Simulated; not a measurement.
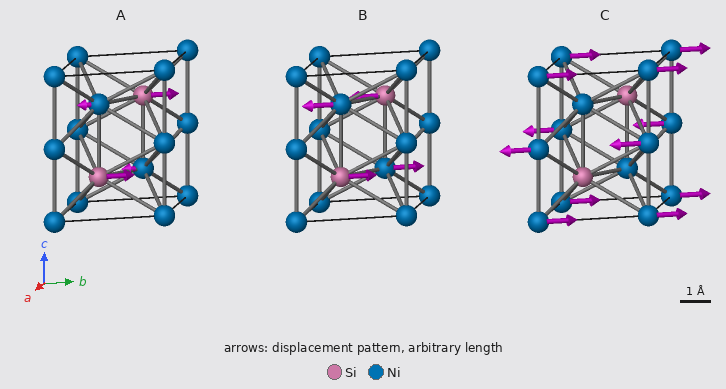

Modes of crystalline SiNi₂, space group P6₃/mmc (No. 194), at the zone centre (one member of each degenerate set). Displacements are drawn as purple arrows; their common scale and sign are arbitrary. The picture is a ball-and-stick view of the cell of the calculation, seen slightly off an axis.

All numbers below come from an electronic-structure code, DFT r2SCAN, scalar-relativistic, plane waves, PAW.

> Which are infrared-active and which Raman-active?

A is E₁u, infrared-active by symmetry (396 cm⁻¹). B is E₂g, Raman-active by symmetry (135 cm⁻¹). C is E₂u, silent by symmetry (neither infrared- nor Raman-active) (151 cm⁻¹). The crystal has a centre of inversion, so no mode is both. In a metal the free carriers screen the infrared response.

Limits of the set-up: an element that often carries a moment was run without spin polarisation.

Cost: the r2SCAN phonon run behind this took 7.5 min of wall time on 2 threads of virtual AMD Turin (Zen 5), with a peak memory of 1.7 GiB. The host was shared, and the program was a development build.
